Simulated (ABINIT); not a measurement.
**Geometry relaxation, with input and output: TaF3 (part 3 of 3)**

TaF3 (4 atoms in the cell); Kohn-Sham DFT of a periodic cell, PBEsol, PseudoDojo NC SR PBEsol v0.4.1 standard, no spin polarisation (ABINIT 10.8.3); cutoff 1142.88 eV, 5×5×5 k-mesh, fermi-dirac of 0.05 eV. The structure derives from an entry of the Crystallography Open Database.

Geometry of the input (Å; fractional positions):
```
3.9012  0.0000  0.0000
0.0000  3.9012  0.0000
0.0000  0.0000  3.9012
Ta 0.0000  0.0000  0.0000
F  0.0000  0.0000  0.5000
F  0.0000  0.5000  0.0000
F  0.5000  0.0000  0.0000
```

Output, continued
```
 Cartesian coordinates (xcart) [bohr]
  0.00000000000000E+00  0.00000000000000E+00  0.00000000000000E+00
  0.00000000000000E+00  0.00000000000000E+00  3.84064294199255E+00
  0.00000000000000E+00  3.84064294199255E+00  0.00000000000000E+00
  3.84064294199255E+00  0.00000000000000E+00  0.00000000000000E+00
 Reduced coordinates (xred)
  0.00000000000000E+00  0.00000000000000E+00  0.00000000000000E+00
  0.00000000000000E+00  0.00000000000000E+00  5.00000000000000E-01
  0.00000000000000E+00  5.00000000000000E-01  0.00000000000000E+00
  5.00000000000000E-01  0.00000000000000E+00  0.00000000000000E+00
 Cartesian forces (fcart) [Ha/bohr]; max,rms= 0.00000E+00 0.00000E+00 (free atoms)
 -0.00000000000000E+00 -0.00000000000000E+00 -0.00000000000000E+00
 -0.00000000000000E+00 -0.00000000000000E+00 -0.00000000000000E+00
 -0.00000000000000E+00 -0.00000000000000E+00 -0.00000000000000E+00
 -0.00000000000000E+00 -0.00000000000000E+00 -0.00000000000000E+00
 Gradient of E wrt nuclear positions in reduced coordinates (gred)
  0.00000000000000E+00  0.00000000000000E+00  0.00000000000000E+00
  0.00000000000000E+00  0.00000000000000E+00  0.00000000000000E+00
  0.00000000000000E+00  0.00000000000000E+00  0.00000000000000E+00
  0.00000000000000E+00  0.00000000000000E+00  0.00000000000000E+00
 Scale of Primitive Cell (acell) [bohr]
  7.68128588398511E+00  7.68128588398511E+00  7.68128588398511E+00
 Real space primitive translations (rprimd) [bohr]
  7.68128588398511E+00  0.00000000000000E+00  0.00000000000000E+00
  0.00000000000000E+00  7.68128588398511E+00  0.00000000000000E+00
  0.00000000000000E+00  0.00000000000000E+00  7.68128588398511E+00
 Unitary Cell Volume (ucvol) [Bohr^3]=  4.53212403669402E+02
 Angles (23,13,12)= [degrees]
  9.00000000000000E+01  9.00000000000000E+01  9.00000000000000E+01
 Lengths [Bohr]
  7.68128588398511E+00  7.68128588398511E+00  7.68128588398511E+00
 Stress tensor in cartesian coordinates (strten) [Ha/bohr^3]
 -3.93103187003568E-06  0.00000000000000E+00  0.00000000000000E+00
  0.00000000000000E+00 -3.93103187003394E-06  0.00000000000000E+00
  0.00000000000000E+00  0.00000000000000E+00 -3.93103187002787E-06
 Total energy (etotal) [Ha]= -1.38852781504450E+02

 Difference of energy with previous step (new-old):
           Absolute (Ha)=-1.00332E-04
           Relative     =-7.22576E-07

--- Iteration: ( 5/50) Internal Cycle: (1/1)
--------------------------------------------------------------------------------

---SELF-CONSISTENT-FIELD CONVERGENCE--------------------------------------------

--- !BeginCycle
iteration_state: {dtset: 1, itime: 5, icycle: 1, }
solver: {iscf: 7, nstep: 80, nline: 4, wfoptalg: 0, }
tolerances: {tolvrs: 1.00E-12, }
...

     iter   Etot(hartree)      deltaE(h)  residm     vres2
 ETOT  1  -138.85274220294    -1.389E+02 1.867E-06 3.742E-01
 ETOT  2  -138.85274505306    -2.850E-06 7.894E-07 1.442E-01
 ETOT  3  -138.85277689783    -3.184E-05 1.495E-06 3.688E-02
 ETOT  4  -138.85278224158    -5.344E-06 4.282E-07 5.319E-03
 ETOT  5  -138.85278238287    -1.413E-07 4.390E-07 6.520E-05
 ETOT  6  -138.85278239181    -8.944E-09 1.749E-07 1.457E-06
 ETOT  7  -138.85278239187    -5.301E-11 8.929E-08 1.345E-07
 ETOT  8  -138.85278239188    -8.441E-12 7.284E-08 5.884E-10
 ETOT  9  -138.85278239188    -5.372E-12 3.673E-08 1.841E-11
 ETOT 10  -138.85278239189    -9.294E-12 3.064E-08 2.252E-13

 At SCF step   10       vres2   =  2.25E-13 < tolvrs=  1.00E-12 =>converged.

 Cartesian components of stress tensor (hartree/bohr^3)
  sigma(1 1)= -6.71692863E-08  sigma(3 2)=  0.00000000E+00
  sigma(2 2)= -6.71692864E-08  sigma(3 1)=  0.00000000E+00
  sigma(3 3)= -6.71692863E-08  sigma(2 1)=  0.00000000E+00

--- !ResultsGS
iteration_state: {dtset: 1, itime: 5, icycle: 1, }
comment   : Summary of ground state results
lattice_vectors:
- [  7.6837964,   0.0000000,   0.0000000, ]
- [  0.0000000,   7.6837964,   0.0000000, ]
- [  0.0000000,   0.0000000,   7.6837964, ]
lattice_lengths: [   7.68380,    7.68380,    7.68380, ]
lattice_angles: [ 90.000,  90.000,  90.000, ] # degrees, (23, 13, 12)
lattice_volume:   4.5365693E+02
convergence: {deltae: -9.294E-12, res2:  2.252E-13, residm:  3.064E-08, diffor: null, }
etotal    :  -1.38852782E+02
entropy   :   0.00000000E+00
fermie    :   2.18020523E-01
cartesian_stress_tensor: # hartree/bohr^3
- [ -6.71692863E-08,   0.00000000E+00,   0.00000000E+00, ]
- [  0.00000000E+00,  -6.71692864E-08,   0.00000000E+00, ]
- [  0.00000000E+00,   0.00000000E+00,  -6.71692863E-08, ]
pressure_GPa:   1.9762E-03
xred      :
- [  0.0000E+00,   0.0000E+00,   0.0000E+00, Ta]
- [  0.0000E+00,   0.0000E+00,   5.0000E-01,  F]
- [  0.0000E+00,   5.0000E-01,   0.0000E+00,  F]
- [  5.0000E-01,   0.0000E+00,   0.0000E+00,  F]
cartesian_forces: # hartree/bohr
- [ -0.00000000E+00,  -0.00000000E+00,  -0.00000000E+00, ]
- [ -0.00000000E+00,  -0.00000000E+00,  -0.00000000E+00, ]
- [ -0.00000000E+00,  -0.00000000E+00,  -0.00000000E+00, ]
- [ -0.00000000E+00,  -0.00000000E+00,  -0.00000000E+00, ]
force_length_stats: {min:   0.00000000E+00, max:   0.00000000E+00, mean:   0.00000000E+00, }
...

 Integrated electronic density in atomic spheres:
 ------------------------------------------------
 Atom  Sphere_radius  Integrated_density
    1        2.00000          9.30830696
    2        2.00000          7.13700225
    3        2.00000          7.13700225
    4        2.00000          7.13700225

---OUTPUT-----------------------------------------------------------------------

 Cartesian coordinates (xcart) [bohr]
  0.00000000000000E+00  0.00000000000000E+00  0.00000000000000E+00
  0.00000000000000E+00  0.00000000000000E+00  3.84189822259761E+00
  0.00000000000000E+00  3.84189822259761E+00  0.00000000000000E+00
  3.84189822259761E+00  0.00000000000000E+00  0.00000000000000E+00
 Reduced coordinates (xred)
  0.00000000000000E+00  0.00000000000000E+00  0.00000000000000E+00
  0.00000000000000E+00  0.00000000000000E+00  5.00000000000000E-01
  0.00000000000000E+00  5.00000000000000E-01  0.00000000000000E+00
  5.00000000000000E-01  0.00000000000000E+00  0.00000000000000E+00
 Cartesian forces (fcart) [Ha/bohr]; max,rms= 0.00000E+00 0.00000E+00 (free atoms)
 -0.00000000000000E+00 -0.00000000000000E+00 -0.00000000000000E+00
 -0.00000000000000E+00 -0.00000000000000E+00 -0.00000000000000E+00
 -0.00000000000000E+00 -0.00000000000000E+00 -0.00000000000000E+00
 -0.00000000000000E+00 -0.00000000000000E+00 -0.00000000000000E+00
 Gradient of E wrt nuclear positions in reduced coordinates (gred)
  0.00000000000000E+00  0.00000000000000E+00  0.00000000000000E+00
  0.00000000000000E+00  0.00000000000000E+00  0.00000000000000E+00
  0.00000000000000E+00  0.00000000000000E+00  0.00000000000000E+00
  0.00000000000000E+00  0.00000000000000E+00  0.00000000000000E+00
 Scale of Primitive Cell (acell) [bohr]
  7.68379644519523E+00  7.68379644519523E+00  7.68379644519523E+00
 Real space primitive translations (rprimd) [bohr]
  7.68379644519523E+00  0.00000000000000E+00  0.00000000000000E+00
  0.00000000000000E+00  7.68379644519523E+00  0.00000000000000E+00
  0.00000000000000E+00  0.00000000000000E+00  7.68379644519523E+00
 Unitary Cell Volume (ucvol) [Bohr^3]=  4.53656934477398E+02
 Angles (23,13,12)= [degrees]
  9.00000000000000E+01  9.00000000000000E+01  9.00000000000000E+01
 Lengths [Bohr]
  7.68379644519523E+00  7.68379644519523E+00  7.68379644519523E+00
 Stress tensor in cartesian coordinates (strten) [Ha/bohr^3]
 -6.71692863491238E-08  0.00000000000000E+00  0.00000000000000E+00
  0.00000000000000E+00 -6.71692863517259E-08  0.00000000000000E+00
  0.00000000000000E+00  0.00000000000000E+00 -6.71692863482565E-08
 Total energy (etotal) [Ha]= -1.38852782391891E+02

 Difference of energy with previous step (new-old):
           Absolute (Ha)=-8.87441E-07
           Relative     =-6.39124E-09

 At Broyd/MD step   5, gradients are converged :
  max grad (force/stress) = 6.7169E-06 < tolmxf= 2.0000E-05 ha/bohr (free atoms)

================================================================================

 ----iterations are completed or convergence reached----

 Mean square residual over all n,k,spin=   15.043E-11; max=  30.642E-09
 reduced coordinates (array xred) for    4 atoms
       0.000000000000      0.000000000000      0.000000000000
       0.000000000000      0.000000000000      0.500000000000
       0.000000000000      0.500000000000      0.000000000000
       0.500000000000      0.000000000000      0.000000000000
 rms dE/dt=  0.0000E+00; max dE/dt=  0.0000E+00; dE/dt below (all hartree)
    1       0.000000000000      0.000000000000      0.000000000000
    2       0.000000000000      0.000000000000      0.000000000000
    3       0.000000000000      0.000000000000      0.000000000000
    4       0.000000000000      0.000000000000      0.000000000000

 cartesian coordinates (angstrom) at end:
    1      0.00000000000000     0.00000000000000     0.00000000000000
    2      0.00000000000000     0.00000000000000     2.03304498462816
    3      0.00000000000000     2.03304498462816     0.00000000000000
    4      2.03304498462816     0.00000000000000     0.00000000000000

 cartesian forces (hartree/bohr) at end:
    1     -0.00000000000000    -0.00000000000000    -0.00000000000000
    2     -0.00000000000000    -0.00000000000000    -0.00000000000000
    3     -0.00000000000000    -0.00000000000000    -0.00000000000000
    4     -0.00000000000000    -0.00000000000000    -0.00000000000000
 frms,max,avg= 0.0000000E+00 0.0000000E+00   0.000E+00  0.000E+00  0.000E+00 h/b

 cartesian forces (eV/Angstrom) at end:
    1     -0.00000000000000    -0.00000000000000    -0.00000000000000
    2     -0.00000000000000    -0.00000000000000    -0.00000000000000
    3     -0.00000000000000    -0.00000000000000    -0.00000000000000
    4     -0.00000000000000    -0.00000000000000    -0.00000000000000
 frms,max,avg= 0.0000000E+00 0.0000000E+00   0.000E+00  0.000E+00  0.000E+00 e/A
 length scales=  7.683796445195  7.683796445195  7.683796445195 bohr
              =  4.066089969256  4.066089969256  4.066089969256 angstroms
 Fermi (or HOMO) energy (hartree) =   0.21802   Average Vxc (hartree)=  -0.32129
 Eigenvalues (hartree) for nkpt=  10  k points:
 kpt#   1, nband= 21, wtk=  0.00800, kpt=  0.0000  0.0000  0.0000 (reduced coord)
  -2.36200   -1.13573   -1.13573   -1.13573   -0.80233   -0.79160   -0.79160   -0.12870
  -0.12870   -0.12870   -0.08878   -0.08878   -0.08878   -0.08643   -0.08643   -0.08643
   0.18314    0.18314    0.18314    0.21469    0.29177
      occupation numbers for kpt#   1
   2.00000    2.00000    2.00000    2.00000    2.00000    2.00000    2.00000    2.00000
   2.00000    2.00000    2.00000    2.00000    2.00000    2.00000    2.00000    2.00000
   2.00000    2.00000    2.00000    1.71950    0.00000
 prteigrs : prtvol=0 or 1, do not print more k-points.

--- !EnergyTerms
iteration_state     : {dtset: 1, itime: 5, icycle: 1, }
comment             : Components of total free energy in Hartree
kinetic             :  6.57134879909528E+01
hartree             :  4.82846718917448E+01
xc                  : -3.09318111610120E+01
Ewald energy        : -7.28953701648065E+01
psp_core            :  2.72824283155392E+00
local_psp           : -1.48368568457320E+02
non_local_psp       : -3.38252948568973E+00
internal            : -1.38851876554577E+02
'-kT*entropy'       : -9.05837313803127E-04
total_energy        : -1.38852782391891E+02
total_energy_eV     : -3.77837669299489E+03
band_energy         : -1.80451707445540E+01
...

 Cartesian components of stress tensor (hartree/bohr^3)
  sigma(1 1)= -6.71692863E-08  sigma(3 2)=  0.00000000E+00
  sigma(2 2)= -6.71692864E-08  sigma(3 1)=  0.00000000E+00
  sigma(3 3)= -6.71692863E-08  sigma(2 1)=  0.00000000E+00

-Cartesian components of stress tensor (GPa)         [Pressure=  1.9762E-03 GPa]
- sigma(1 1)= -1.97618863E-03  sigma(3 2)=  0.00000000E+00
- sigma(2 2)= -1.97618863E-03  sigma(3 1)=  0.00000000E+00
- sigma(3 3)= -1.97618863E-03  sigma(2 1)=  0.00000000E+00

== END DATASET(S) ==============================================================
================================================================================

 -outvars: echo values of variables after computation  --------
            acell      7.6837964452E+00  7.6837964452E+00  7.6837964452E+00 Bohr
           etotal     -1.3885278239E+02
            fcart     -0.0000000000E+00 -0.0000000000E+00 -0.0000000000E+00
                      -0.0000000000E+00 -0.0000000000E+00 -0.0000000000E+00
                      -0.0000000000E+00 -0.0000000000E+00 -0.0000000000E+00
                      -0.0000000000E+00 -0.0000000000E+00 -0.0000000000E+00
           strten     -6.7169286349E-08 -6.7169286352E-08 -6.7169286348E-08
                       0.0000000000E+00  0.0000000000E+00  0.0000000000E+00
           xangst      0.0000000000E+00  0.0000000000E+00  0.0000000000E+00
                       0.0000000000E+00  0.0000000000E+00  2.0330449846E+00
                       0.0000000000E+00  2.0330449846E+00  0.0000000000E+00
                       2.0330449846E+00  0.0000000000E+00  0.0000000000E+00
             xred      0.0000000000E+00  0.0000000000E+00  0.0000000000E+00
                       0.0000000000E+00  0.0000000000E+00  5.0000000000E-01
                       0.0000000000E+00  5.0000000000E-01  0.0000000000E+00
                       5.0000000000E-01  0.0000000000E+00  0.0000000000E+00
 Calculation completed.
```

Trajectory as extended XYZ (Å, eV, eV/Å), 5 frames, from step=0 to step=4
```
4
Lattice="3.9012 0.0000 0.0000 0.0000 3.9012 0.0000 0.0000 0.0000 3.9012" Properties=species:S:1:pos:R:3:forces:R:3 step=0 energy=-3777.95767
Ta    0.0000    0.0000    0.0000    0.0000   0.0000   0.0000
F     0.0000    0.0000    1.9506    0.0000   0.0000   0.0000
F     0.0000    1.9506    0.0000    0.0000   0.0000   0.0000
F     1.9506    0.0000    0.0000    0.0000   0.0000   0.0000
4
Lattice="3.9776 0.0000 0.0000 0.0000 3.9776 0.0000 0.0000 0.0000 3.9776" Properties=species:S:1:pos:R:3:forces:R:3 step=1 energy=-3778.26429
Ta    0.0000    0.0000    0.0000    0.0000   0.0000   0.0000
F     0.0000    0.0000    1.9888    0.0000   0.0000   0.0000
F     0.0000    1.9888    0.0000    0.0000   0.0000   0.0000
F     1.9888    0.0000    0.0000    0.0000   0.0000   0.0000
4
Lattice="4.0518 0.0000 0.0000 0.0000 4.0518 0.0000 0.0000 0.0000 4.0518" Properties=species:S:1:pos:R:3:forces:R:3 step=2 energy=-3778.37394
Ta    0.0000    0.0000    0.0000    0.0000   0.0000   0.0000
F     0.0000    0.0000    2.0259    0.0000   0.0000   0.0000
F     0.0000    2.0259    0.0000    0.0000   0.0000   0.0000
F     2.0259    0.0000    0.0000    0.0000   0.0000   0.0000
4
Lattice="4.0648 0.0000 0.0000 0.0000 4.0648 0.0000 0.0000 0.0000 4.0648" Properties=species:S:1:pos:R:3:forces:R:3 step=3 energy=-3778.37667
Ta    0.0000    0.0000    0.0000    0.0000   0.0000   0.0000
F     0.0000    0.0000    2.0324    0.0000   0.0000   0.0000
F     0.0000    2.0324    0.0000    0.0000   0.0000   0.0000
F     2.0324    0.0000    0.0000    0.0000   0.0000   0.0000
4
Lattice="4.0661 0.0000 0.0000 0.0000 4.0661 0.0000 0.0000 0.0000 4.0661" Properties=species:S:1:pos:R:3:forces:R:3 step=4 energy=-3778.37669
Ta    0.0000    0.0000    0.0000    0.0000   0.0000   0.0000
F     0.0000    0.0000    2.0330    0.0000   0.0000   0.0000
F     0.0000    2.0330    0.0000    0.0000   0.0000   0.0000
F     2.0330    0.0000    0.0000    0.0000   0.0000   0.0000
```

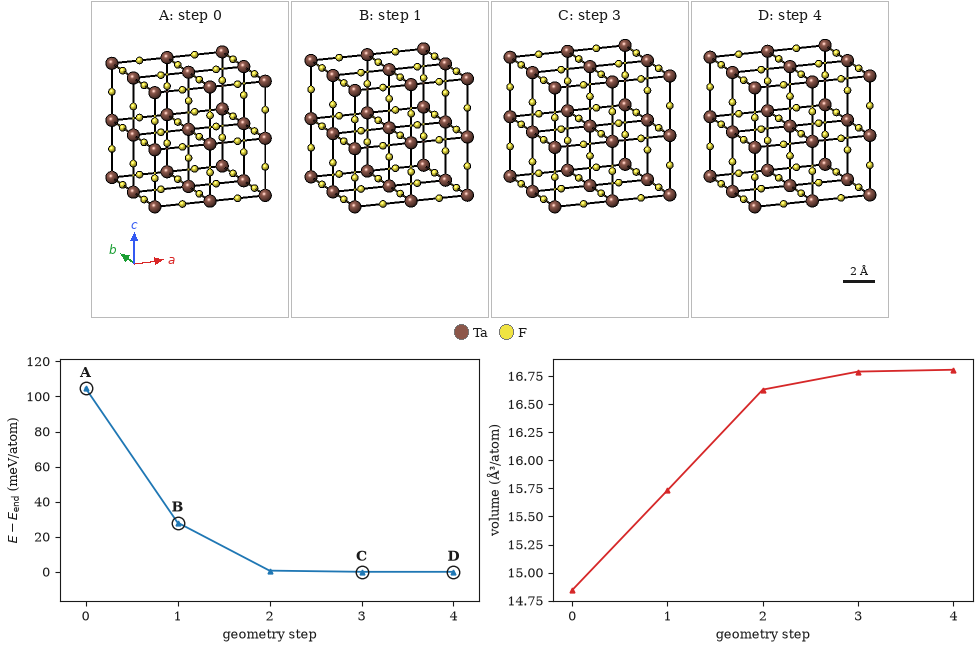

Fig. 1: Frames of the relaxation (ball-and-stick view of the cell of the calculation, repeated 2 × 2 × 2, seen slightly off an axis) above the curves, on which the letters mark them (steps are counted from 0).

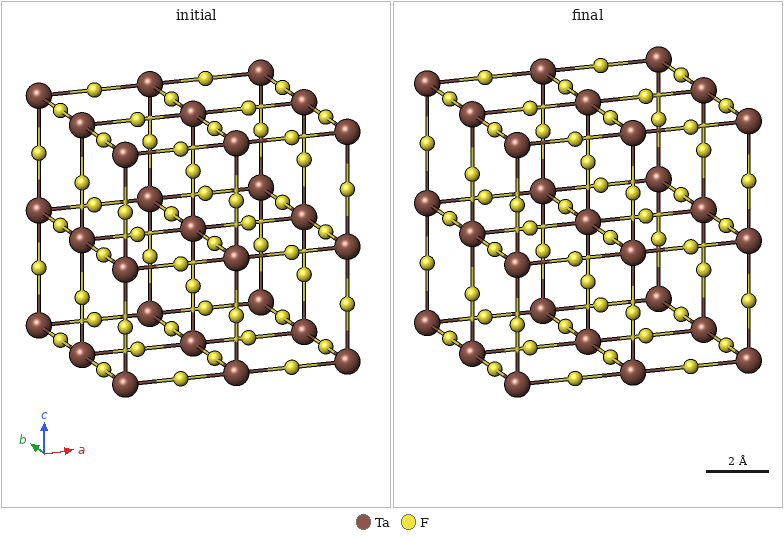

Fig. 2: Before (left) and after (right) the relaxation, at one scale (ball-and-stick view of the cell of the calculation, repeated 2 × 2 × 2, seen slightly off an axis). Over 4 geometry steps the energy falls by 105 meV per atom. All forces vanish by symmetry, so only the cell relaxes. No atom moves by more than 0.005 Å relative to the cell. The volume changes by +13.2 %, with a = b = c 3.901 → 4.066 Å (+4.2 %). Among the contacts that change: Ta1–F2 1.951 → 2.033 Å. The space group stays Pm-3m (No. 221). (Atoms are counted from 1 in the order of the input.)

A run of the PBEsol cell relaxation behind this (4 atoms in its input) took 4.8 min (wall time) on one thread of Arm Neoverse V1. The command was `abinit run.abi > log 2>&1`. The host was shared with other jobs, which can slow a run.
